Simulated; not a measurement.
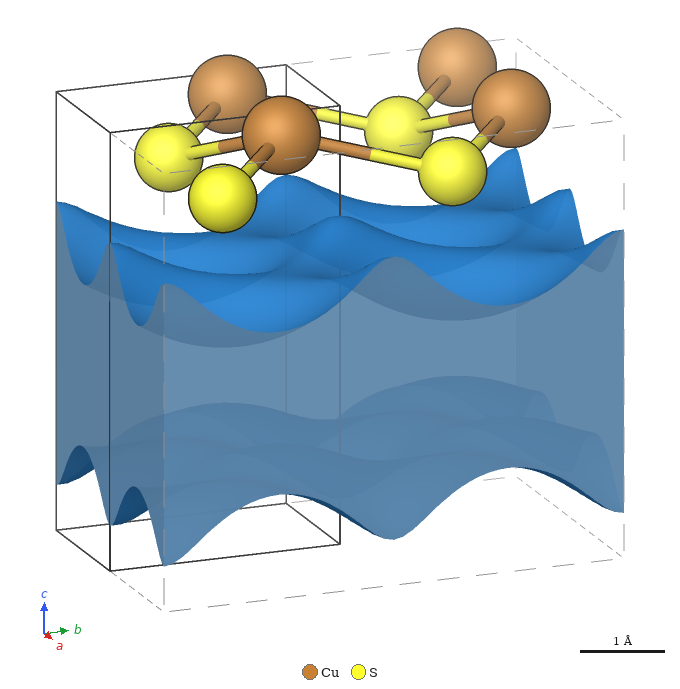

Crystal voids of CuS (P3m1): the blue surface encloses the regions where the procrystal electron density, the sum of the densities of spherically averaged neutral Hartree-Fock atoms, is below 0.005 e/bohr³ (2×2×1 cells, view slightly off an axis). No self-consistent density enters. Pale faces close the region where the drawn box cuts it. The usual level for crystal voids is 0.002 e/bohr³; a higher level takes in more of the interstitial space.

Source of the atomic positions: the input geometry of an electronic-structure calculation (not necessarily at equilibrium).

```
CELL_PARAMETERS angstrom
3.62300 0.00000 0.00000
-1.81150 3.13761 0.00000
0.00000 0.00000 5.32036
ATOMIC_POSITIONS crystal
Cu 0.33333 0.66667 0.98421
S 0.66667 0.33333 0.89165
```

Question: What share of the cell is void by this measure?

Answer: The voids take about 42 % of the cell (26 Å³ of 60.5 Å³) and are bounded by about 25 Å² of surface per cell.

Question: What shape does the empty space take in three dimensions?

Answer: Where they connect, they form a two-dimensional network in layers parallel to (001).

Question: How low does the density fall, and where?

Answer: To about 0.00093 e/bohr³ near 0.00, 0.00, 0.44 (fractional), 3.2 Å from the nearest nucleus.

Question: At what density do the voids first join through the crystal?

Answer: At about 0.0012 e/bohr³, as a two-dimensional network in layers parallel to (001).

Run time: the PBEsol single point behind this (2 atoms in its input) took 27 s of wall time on one thread (processor not recorded). Command: `dft run input.yaml --threads 1 --pin off --max-ram 1228MiB --backend cpu --events-out ev --progress --plain --runs-dir out`. The program was a development build.
